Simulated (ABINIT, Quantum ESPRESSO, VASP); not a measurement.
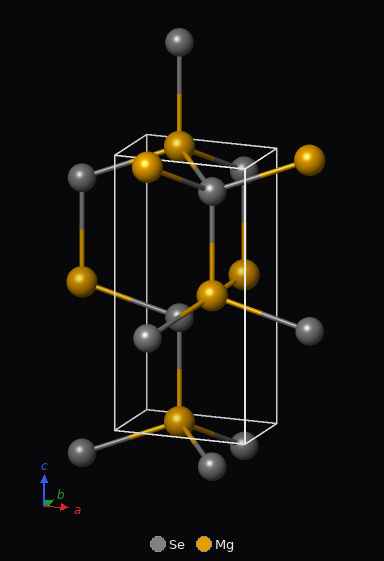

MgSe, wurtzite, space group P6₃mc (No. 186), a = 4.221 Å, b = 4.221 Å, c = 6.817 Å, α = 90.00°, β = 90.00°, γ = 120.00° (26.30 Å³/atom). Crystal structure, ball-and-stick style, seen slightly off an axis. The parallelepiped is the conventional unit cell. Outside the box, the atoms bonded to those within are drawn. The cell is a structure listed in the Materials Project. It needn't be the stable form of this composition.

The cell was scaled uniformly, at fixed shape and fractional positions, in three programs or potential sets. Alike in all runs: functional PBE; k mesh 7 × 7 × 4 on the run's cell of 4 atoms; occupations fermi-dirac, width 0.05 eV; no spin polarisation; no spin-orbit coupling.

Energies from VASP (PBE potentials, release 64 Se, Mg):

| volume (Å³/atom) | E − E(lowest point) (meV/atom) |
| --- | --- |
| 24.723 | 28.84 |
| 25.249 | 16.01 |
| 25.775 | 7.17 |
| 26.301 | 1.95 |
| 26.827 | 0.00 |
| 27.353 | 1.00 |
| 27.879 | 4.67 |

Q: What equilibrium volume and bulk modulus do these points give?

A: V0 = 26.90 Å³/atom, B0 = 45.3 GPa and B0′ = 4.1. V0 lies 2.3 % above the volume of the cell as given.

The same fit in all programs:

| program | V0 (Å³/atom) | B0 (GPa) | B0′ |
| --- | --- | --- | --- |
| VASP (PBE potentials, release 64 Se, Mg) | 26.90 | 45.3 | 4.1 |
| Quantum ESPRESSO (SSSP 1.3 efficiency) | ? | ? | ? |
| ABINIT (JTH PAW PBE v2.0) | 26.96 | 45.1 | 4.0 |

Q: What does Quantum ESPRESSO (SSSP 1.3 efficiency) give?

A: V0 = 26.88 Å³/atom, B0 = 45.5 GPa and B0′ = 4.1. The other rows span 26.90 to 26.96 Å³/atom and 45.1 to 45.3 GPa.

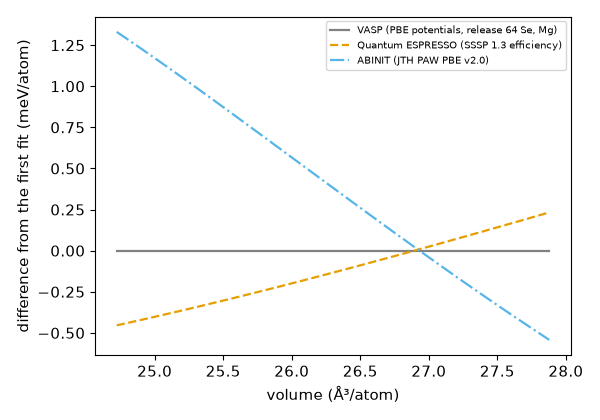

Each fitted curve, counted from its own minimum, less that of VASP (PBE potentials, release 64 Se, Mg). With one functional throughout, the spread comes from potentials, basis sets and numerical settings; B0′ is uncertain by a few tenths over so narrow a range.

Caveat: the cell was scaled at fixed shape and fractional positions, which overstates the stiffness of a crystal with free parameters, most of all of layers and chains.

Wall time with 4 atoms in the input: PBE equation of state in Quantum ESPRESSO, 4.7 min on one thread of Arm Neoverse V1. Time covers all that its run computed. The hosts were shared with other jobs, which can slow a run. Quantum ESPRESSO was version 7.5.
